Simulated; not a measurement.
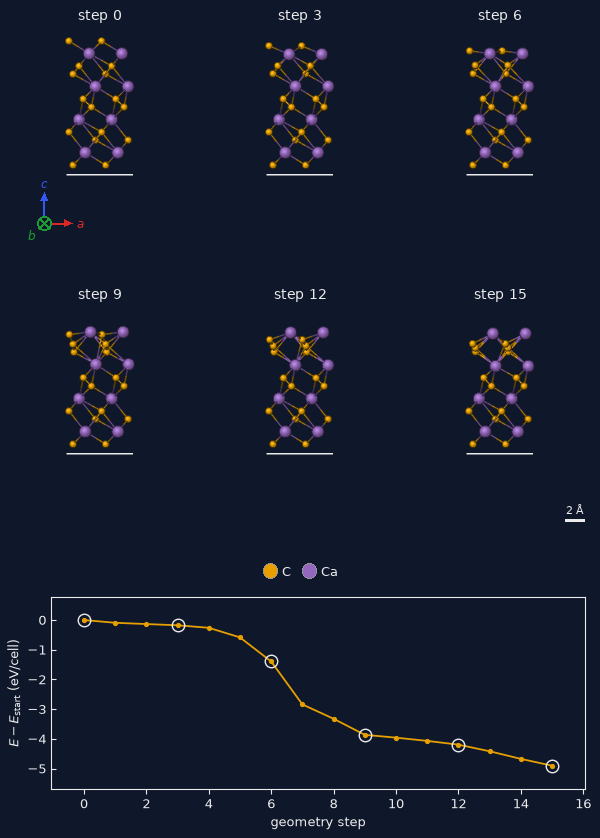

Frames of a constrained relaxation of a slab of composition CaC2 (cut from the C2/c phase), marked on the history of the run. Style: ball-and-stick. Shown: the 2 × 2 repeat of the cell, outlined in the plane, without the vacuum, along the b axis.

Case: clean slab, lower half held. The slab is the (0 0 1) face of CaC2. 6 atoms are held fixed.

Theory: DFT PBEsol, scalar-relativistic, plane waves, PAW. (plane-wave cutoff 420 eV; k-point mesh 8 × 8 × 1; occupations gaussian; smearing width 0.05 eV; no spin polarisation; dipole correction; atoms relaxed in a fixed cell; force threshold 0.03 eV/Å; at most 70 steps)

### What happens along the run?

The run was cut off at its time limit before the relaxation converged, so the last structure is only a point on the way. Over 15 geometry steps the energy falls by 4.900 eV per cell of the calculation. Largest force component: 0.4 eV/Å at the start, 1.4 eV/Å at the end. A C atom moves most: 2.54 Å at 10° to the normal (−c side). Largest moves by element: C 2.54 Å, Ca 0.45 Å. The cell stays as it was. Some distances before and after: C–Ca 4.889 → 2.624 Å, C–C 3.820 → 1.605 Å, C–C 3.344 → 1.363 Å, C–Ca 2.607 → 3.459 Å. New near contacts form: C–C (3.34 → 1.36 Å), C–Ca (4.89 → 2.62 Å). Bond angles that change, for instance: C–C–Ca 56.8° → 100.9°, Ca–C–C 99.4° → 57.9°, Ca–C–C 56.8° → 95.2°. From step 0 to 3: a C atom moves most (0.57 Å), energy −0.177 eV per cell of the calculation. From step 3 to 6: a C atom moves most (0.58 Å), energy −1.218 eV per cell of the calculation. From step 6 to 9: a C atom moves most (0.50 Å), energy −2.468 eV per cell of the calculation. From step 9 to 12: a C atom moves most (0.58 Å), energy −0.330 eV per cell of the calculation. From step 12 to 15: a C atom moves most (0.56 Å), energy −0.707 eV per cell of the calculation.

```
step  E − E(0), meV/atom  largest force component, eV/Å
   0                0.00                         0.4014
   1               -7.67                         0.2059
   2              -11.21                         0.2714
   3              -14.71                         0.3131
   4              -21.70                         0.7800
   5              -48.65                         1.5325
   6             -116.18                         3.0329
   7             -236.60                         3.9539
   8             -276.86                         5.4510
   9             -321.87                         1.0710
  10             -329.80                         0.9470
  11             -338.87                         0.5615
  12             -349.40                         0.7552
  13             -367.92                         1.0360
  14             -389.29                         1.3109
  15             -408.33                         1.3728
```

The PBEsol relaxation behind this (12 atoms in its input) was stopped at its time limit after 24 min of wall time on one thread (processor not recorded). The command was `dft run input.yaml --threads 1 --pin off --max-ram 3072MiB --backend cpu --events-out ev --progress --plain --runs-dir out`. The program was a development build.
